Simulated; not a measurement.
# SnSe (slab): what the fields show

```
CELL_PARAMETERS angstrom
4.28621 0.00000 0.00000
0.00000 6.06162 0.00000
0.00000 0.00000 25.71553
ATOMIC_POSITIONS crystal
Sn 0.50000 0.50000 0.29165
Se 0.50000 0.00000 0.29165
Sn 0.00000 0.00000 0.37499
Se 0.00000 0.50000 0.37499
Sn 0.50000 0.50000 0.45833
Se 0.50000 0.00000 0.45833
Sn 0.00000 0.00000 0.54167
Se 0.00000 0.50000 0.54167
Sn 0.50000 0.50000 0.62501
Se 0.50000 0.00000 0.62501
Sn 0.00000 0.00000 0.70835
Se 0.00000 0.50000 0.70835
```

Not relaxed (largest force component 0.9 eV/Å).

Method: DFT PBE, scalar-relativistic, plane waves, PAW.

In a PAW calculation such maps are meaningful between the atoms, not at the nuclei.

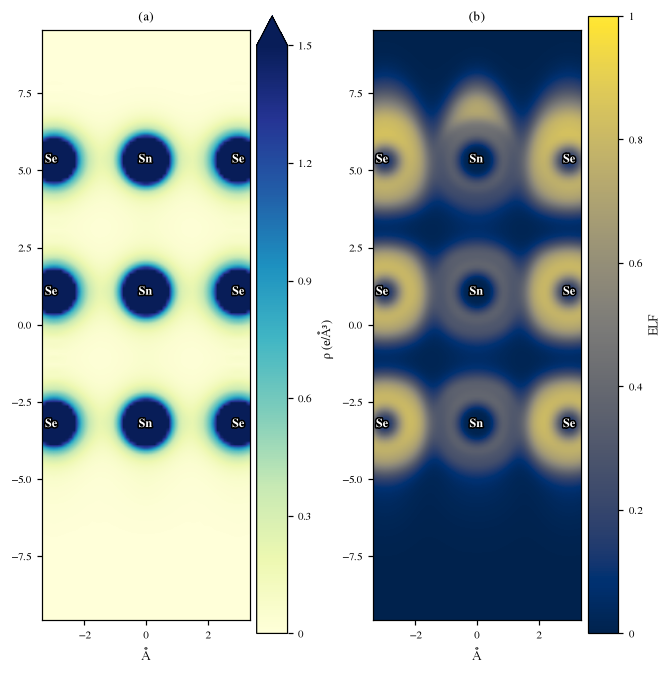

Figure 1. (a) valence electron density; (b) ELF on the (100) plane of the calculation cell, a cut from vacuum to vacuum.

Q: What do the fields say about this system?

A: Atoms in the plane: Sn and Se.
Sn–Se (3.03 Å): the density is about 0.21 e/Å³ at the midpoint; the ELF is about 0.40 at the midpoint.
The density dies away to nearly zero in the vacuum.

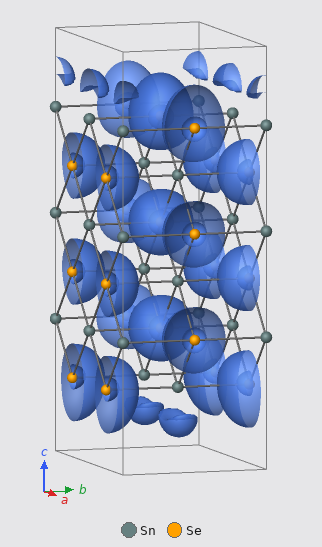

Figure 2. Isosurface of the electron localisation function at 0.6 (blue), seen slightly off an axis. Only the valence region is drawn (cores and ρ < 0.01 e/Å³ removed). Sticks mark near contacts.

Q: Where are the electrons localised?

A: At this value the surface marks out two lobes on Sn, pointing away from the bonds (lone pairs) and six regions wrapped around Se (the valence shell of each), counted in one cell of 12 atoms. Counts are for one cell; the picture repeats the cell along the surface.

Q: Does the calculation give a band gap?

A: It is gapped, with a Kohn–Sham gap of 0.34 eV on the k-point mesh (the band edges may lie off the mesh, which would make the gap smaller).

Timing: a run of the PBE single point behind this (12 atoms in its input) needed 3.7 min (wall time) on one thread of Arm Neoverse V2, with a peak memory of 1.4 GiB. Command: `dft run input.yaml --threads 1 --pin off --max-ram 2560MiB --backend cpu --events-out ev --progress --plain --runs-dir out`. The host was shared, so the time is rough. The program was a development build.
